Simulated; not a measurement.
## What a change does: single-point calculation on HgTe

System: HgTe (F-43m, 2 atoms in the cell).
Method of run 1: Kohn-Sham DFT of a periodic cell, LDA, built-in PAW, no spin polarisation.

The structure derives from an entry of the Crystallography Open Database. Text and figures count atoms from 1; the logs count them from 0 in places.

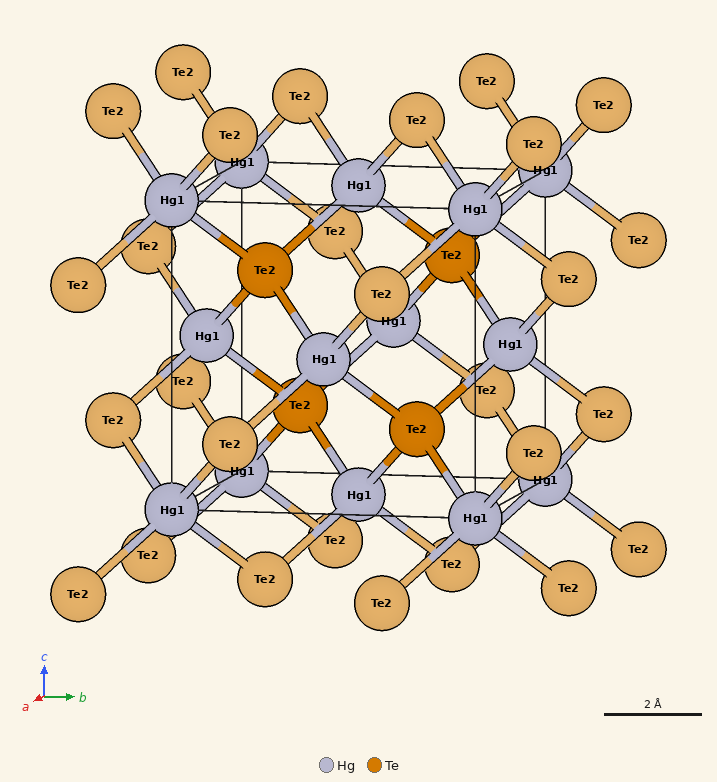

Fig. 1: The input geometry (ball-and-stick view of the cell 4 times as large as that of the calculation, set on its symmetry axes, seen slightly off an axis; neighbours outside the cell are drawn fainter; atoms are numbered from 1 in the order of the input).

**The input, run 1**
```yaml
crystal:
  lattice:
    - [0.0, 3.2145, 3.2145]
    - [3.2145, 0.0, 3.2145]
    - [3.2145, 3.2145, 0.0]
  atoms:
    - { symbol: Hg, position: [0.0, 0.0, 0.0] }
    - { symbol: Te, position: [0.75, 0.75, 0.75] }
hamiltonian:
  xc: lda
  pseudopotentials: { kind: paw }
kpoints:
  mp_grid: { grid: [7, 7, 7] }
scf:
  occupations: { method: fermi_dirac, width: 0.05 }
output:
  forces: true
  stress: true
  eigenvalues: true
```

Launched with:
```bash
dft run input.yaml --threads 2 --pin off --max-ram 5120MiB --backend cpu --events-out ev --progress --plain --runs-dir out
```

Hardware: 2 threads of Intel Xeon @ 2.50GHz (Skylake/Cascade Lake), 189 GiB of memory available, shared host.

**Output, shortened to warnings, some set-up lines, iterations and results (run 1)**
```
Basis set: ecut = 420 eV, 1291 PW (Γ)
Symmetry: 24 space group operations
k-points: 20 of 343 (time reversal used)
Initial density: superposition of atomic densities (neutral atoms: chi_scale 0, normalization atom), corrected by the library's trained network
[...]
SCF iter   1: F=—  HF=-20349.885698 eV  |F-HF|=—  |Δ(HF+E_count)|=         —  Δρ=4.45e-3  dr2=8.61e-3  ethr=1.77e-3  ⟨swp⟩=6.0  Hψ=2075  notcnv=0
SCF iter   2: F=—  HF=-20349.882791 eV  |F-HF|=—  |Δ(HF+E_count)|=   2.91e-3  Δρ=1.87e-3  dr2=8.04e-4  ethr=2.39e-5  ⟨swp⟩=2.0  Hψ=955  notcnv=0
SCF iter   3: F=—  HF=-20349.882819 eV  |F-HF|=—  |Δ(HF+E_count)|=   2.75e-5  Δρ=6.66e-4  dr2=1.11e-4  ethr=2.23e-6  ⟨swp⟩=1.0  Hψ=440  notcnv=0
SCF iter   4: F=—  HF=-20349.882822 eV  |F-HF|=—  |Δ(HF+E_count)|=   3.31e-6  Δρ=4.57e-5  dr2=1.68e-6  ethr=3.10e-7  ⟨swp⟩=1.1  Hψ=442  notcnv=0
SCF iter   5: F=—  HF=-20349.882814 eV  |F-HF|=—  |Δ(HF+E_count)|=   8.03e-6  Δρ=1.58e-5  dr2=1.72e-7  ethr=4.68e-9  ⟨swp⟩=2.4  Hψ=732  notcnv=0
SCF iter   6: F=-20349.882814 eV  HF=-20349.882814 eV  |F-HF|=3.35e-10  |Δ(HF+E_count)|=   3.70e-8  Δρ=3.72e-6  dr2=4.40e-9  ethr=2.78e-10  ⟨swp⟩=5.7  Hψ=1759  notcnv=0
SCF 1 converged in 6 iterations: F = -20349.882814 eV  dr2 = 4.40e-9
SCF converged after 6 iterations
Free energy (F): -20349.882814 eV
Harris-Foulkes:  -20349.882814 eV  (|F-HF|=3.35e-10)
Internal energy: -20349.882129 eV  (E = F + TS)
E sigma→0 (E₀):  -20349.882471 eV
Entropy (-TS):   -0.000685 eV (-0.342 meV/atom)
Fermi energy:    8.708891 eV
--- Per-component energies (eV) ---
  E_band       = -776.245291
  E_kinetic    = 786.187062
  E_local      = -4782.298470  (includes V_loc(G=0)·N_el)
  E_nonlocal   = -224.499900
  E_hartree    = 2320.456765
  E_xc         = -342.821637
  E_vxc        = -366.916544  (∫ρ·V_xc dr)
  E_paw        = -14165.103750  (= ΣΔE_a)
  E_vpaw       = -829.633010  (= ΣTr[D̂ρ^β])
  E_aug_tail   = 0.000658  (compensation charges beyond the density's cutoff)
  E_ewald      = -3943.057611
  E_core_change = 1.254754  (= ΣΔE_core)
  E_smearing   = -0.000685  (= −TS)
  E_closure    = 0.000000  (closes the sum)
  Σ components = -20349.882814   (vs F -20349.882814, Δ=0.00e0)
--- Forces (eV/Å), atoms counted from 1 ---
  atom   1  Hg    -0.00000000     0.00000000    -0.00000000
  atom   2  Te     0.00000000    -0.00000000     0.00000000
  max |Σ_I F_I| component: 9.02e-17 eV/Å
--- Stress (GPa, compression-positive) ---
        0.159424      -0.000000      -0.000000
       -0.000000       0.159424       0.000000
       -0.000000       0.000000       0.159424
  P = ⅓ Tr σ = 0.1594 GPa (1.594 kbar)
```

The input of run 2 differs as follows (lines with − go, lines with + come):
```diff
-  xc: lda
+  xc: { exchange: pbe, correlation: none }
+  write_density: true
+  write_potential: true
+  elf: true
+  volumetric_format: npy
```

Predict how the results change.

The total energies belong to different methods, so their difference says nothing on which is more stable or more accurate. The pressure goes from 0.16 to 12.59 GPa. The functional changes from LDA to one typed by its parts (see the changed lines). The number of SCF iterations is the same.

**Output, shortened to warnings, some set-up lines, iterations and results (run 2)**
```
Basis set: ecut = 420 eV, 1291 PW (Γ), exchange–correlation on 64×64×64 points (8 copies of the dense FFT grid, shifted against one another)
Symmetry: 24 space group operations
k-points: 20 of 343 (time reversal used)
Initial density: superposition of atomic densities (neutral atoms: chi_scale 0, normalization atom), corrected by the library's trained network
[...]
SCF iter   1: F=—  HF=-20583.167845 eV  |F-HF|=—  |Δ(HF+E_count)|=         —  Δρ=6.91e-3  dr2=2.80e-2  ethr=1.77e-3  ⟨swp⟩=6.0  Hψ=2086  notcnv=0
SCF iter   2: F=—  HF=-20583.157206 eV  |F-HF|=—  |Δ(HF+E_count)|=   1.06e-2  Δρ=1.77e-3  dr2=2.33e-3  ethr=7.77e-5  ⟨swp⟩=2.0  Hψ=1020  notcnv=0
SCF iter   3: F=—  HF=-20583.156626 eV  |F-HF|=—  |Δ(HF+E_count)|=   5.80e-4  Δρ=7.20e-4  dr2=1.64e-4  ethr=6.48e-6  ⟨swp⟩=2.0  Hψ=601  notcnv=0
SCF iter   4: F=—  HF=-20583.156658 eV  |F-HF|=—  |Δ(HF+E_count)|=   3.21e-5  Δρ=2.91e-4  dr2=2.36e-5  ethr=4.55e-7  ⟨swp⟩=2.0  Hψ=570  notcnv=0
SCF iter   5: F=—  HF=-20583.156674 eV  |F-HF|=—  |Δ(HF+E_count)|=   1.63e-5  Δρ=3.23e-5  dr2=2.99e-7  ethr=6.55e-8  ⟨swp⟩=2.0  Hψ=621  notcnv=0
SCF iter   6: F=-20583.156675 eV  HF=-20583.156675 eV  |F-HF|=4.02e-9  |Δ(HF+E_count)|=   4.08e-7  Δρ=3.37e-6  dr2=3.16e-9  ethr=2.78e-10  ⟨swp⟩=10.3  Hψ=3240  notcnv=0
SCF 1 converged in 6 iterations: F = -20583.156675 eV  dr2 = 3.16e-9
SCF converged after 6 iterations
Free energy (F): -20583.156675 eV
Harris-Foulkes:  -20583.156675 eV  (|F-HF|=4.02e-9)
Internal energy: -20583.155985 eV  (E = F + TS)
E sigma→0 (E₀):  -20583.156330 eV
Entropy (-TS):   -0.000690 eV (-0.345 meV/atom)
Fermi energy:    10.519632 eV
--- Per-component energies (eV) ---
  E_band       = -706.994230
  E_kinetic    = 785.738853
  E_local      = -4752.966908  (includes V_loc(G=0)·N_el)
  E_nonlocal   = -250.243031
  E_hartree    = 2317.375773
  E_xc         = -316.108647
  E_vxc        = -335.668253  (∫ρ·V_xc dr)
  E_paw        = -14424.316430  (= ΣΔE_a)
  E_vpaw       = -788.605796  (= ΣTr[D̂ρ^β])
  E_aug_tail   = 0.000729  (compensation charges beyond the density's cutoff)
  E_ewald      = -3943.057611
  E_core_change = 0.421286  (= ΣΔE_core)
  E_smearing   = -0.000690  (= −TS)
  E_closure    = 0.000000  (closes the sum)
  Σ components = -20583.156675   (vs F -20583.156675, Δ=0.00e0)
--- Forces (eV/Å), atoms counted from 1 ---
  atom   1  Hg    -0.00000000     0.00000000     0.00000000
  atom   2  Te     0.00000000    -0.00000000     0.00000000
  max |Σ_I F_I| component: 9.48e-17 eV/Å
--- Stress (GPa, compression-positive) ---
       12.587063       0.000000      -0.000000
        0.000000      12.587063       0.000000
        0.000000       0.000000      12.587063
  P = ⅓ Tr σ = 12.5871 GPa (125.871 kbar)
```

**The two runs side by side**

```tsv
quantity	run 1	run 2
outcome	converged	converged
free energy per atom (eV)	−10174.9414	−10291.5783
gap on the mesh (eV)	0.00	0.00
pressure (GPa)	0.16	12.59
largest force (eV/Å)	0.000	0.000
SCF iterations	6	6
irreducible k-points	20	20
plane waves at Γ	1291	1291
wall time (shared host)	3.2 s	4.1 s
```

For both runs: Spin–orbit coupling is left out, which matters for Hg. For run 2: Points of doubt noted for this run: forces on files of another functional. The cell is under a pressure of 12.6 GPa at this level, so it is not at its volume of zero pressure.
